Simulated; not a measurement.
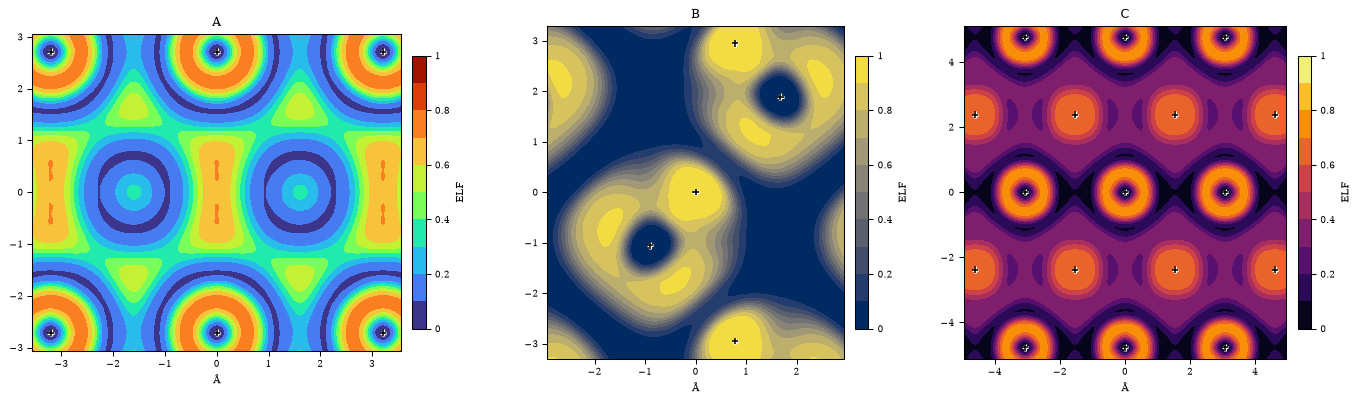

The ELF of 3 systems, each on a plane through atoms (crosses mark nuclei in the plane).

Theory: DFT PBEsol, scalar-relativistic, plane waves, PAW.

System 1: ScPt, the (011̄) plane of the conventional cell. Space group Pmmm; changed on purpose from its base cell (strain -0.0600 x Voigt [1, -1, 0, 0, 0, 0], atoms carried along); computed without spin polarisation.

```yaml
crystal:
  lattice:
    - [-3.07380, 0.00000, 0.00000]
    - [0.00000, 0.00000, -3.27000]
    - [0.00000, -3.46620, 0.00000]
  atoms:
    - { symbol: Sc, position: [0.50000, 0.50000, 0.50000] }
    - { symbol: Pt, position: [0.00000, 0.00000, 0.00000] }
```

System 2: HBr, the (100) plane of the conventional cell. Space group Cmc2₁; changed on purpose from its base cell (strain -0.050 along x and y, +0.050 along z, atoms carried along); not relaxed (largest force 1.6 eV/Å); computed pressure about 3 GPa in this cell.

```yaml
crystal:
  lattice:
    - [5.81400, 0.00000, 0.00000]
    - [0.00000, -5.16800, 0.00000]
    - [0.00000, 0.00000, -5.89470]
  atoms:
    - { symbol: H, position: [0.00000, 0.92500, 0.17900] }
    - { symbol: H, position: [0.50000, 0.42500, 0.17900] }
    - { symbol: H, position: [0.00000, 0.07500, 0.67900] }
    - { symbol: H, position: [0.50000, 0.57500, 0.67900] }
    - { symbol: Br, position: [0.00000, 0.75000, 0.00000] }
    - { symbol: Br, position: [0.50000, 0.25000, 0.00000] }
    - { symbol: Br, position: [0.00000, 0.25000, 0.50000] }
    - { symbol: Br, position: [0.50000, 0.75000, 0.50000] }
```

System 3: Sc, the (100) plane of the conventional cell. Space group P6₃/mmc; changed on purpose from its base cell (strain -0.030 along x and y, +0.030 along z, atoms carried along).

Q: Which map belongs to which system?

A: Panel A is system 3, Sc: the plane holds Sc. Sc–Sc (3.21 Å): the ELF is about 0.25 at the midpoint (no shared electron pair shows on this line). Panel B is system 2, HBr: the plane holds H and Br. Br–H (1.39 Å): the ELF climbs to about 1 towards the hydrogen, as it does in any bond to H; an ordinary covalent bond to hydrogen. Panel C is system 1, ScPt: the plane holds Sc and Pt. Sc–Pt (2.84 Å): the ELF is about 0.30 at the midpoint.

Run times: 3 timed runs behind this (PBEsol single point; inputs of 2 to 4 atoms) took 6 to 18 s of wall time each, on one thread of Arm Neoverse V1 or Arm Neoverse V2. Launch command: `dft run input.yaml --threads 1 --pin off --max-ram 2560MiB --backend cpu --events-out ev --progress --plain --runs-dir out`. The hosts were shared with other jobs. The program was a development build.
